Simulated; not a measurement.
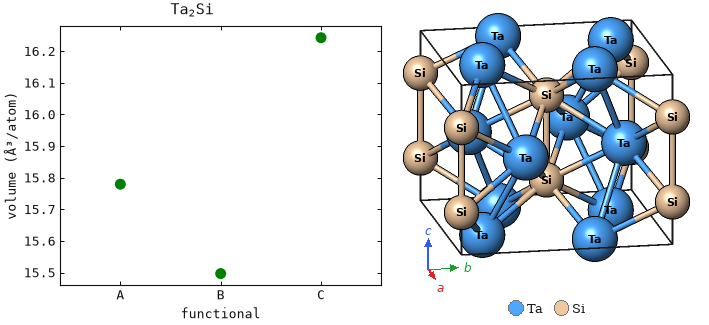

Plotted: volume by functional for Ta₂Si, space group I4/mcm (No. 140). The labels are replaced by letters. In alphabetical order the cases are: LDA; PBE; PBE+D3(BJ). The conventional cell is drawn beside the plot.

The given structure:
```
CELL_PARAMETERS angstrom
-3.08776 3.08776 2.52364
3.08776 -3.08776 2.52364
3.08776 3.08776 -2.52364
ATOMIC_POSITIONS crystal
Ta 0.66359 0.83641 0.50000
Ta 0.83641 0.33641 0.17281
Ta 0.33641 0.16359 0.50000
Ta 0.16359 0.66359 0.82719
Si 0.25000 0.25000 0.00000
Si 0.75000 0.75000 0.00000
```

How it was computed, with an electronic-structure code: volume and cell lengths of one structure relaxed by several density functionals; plane waves with PAW datasets, Γ-centred k mesh. All runs: no spin polarisation.

- occupations: Gaussian
- smearing width: 0.1 eV

The space group named is that of the starting cell.

> Which letter stands for which functional?

A: PBE+D3(BJ) (15.8 Å³/atom); B: LDA (15.5 Å³/atom); C: PBE (16.2 Å³/atom).

Timing: 3 of the runs behind this (inputs of 6 atoms) needed 77 s to 2.4 min of wall time each, on 1 to 2 threads of Arm Neoverse V1 or Intel Xeon Platinum 8375C (Ice Lake). The hosts were shared, and the program was a development build.
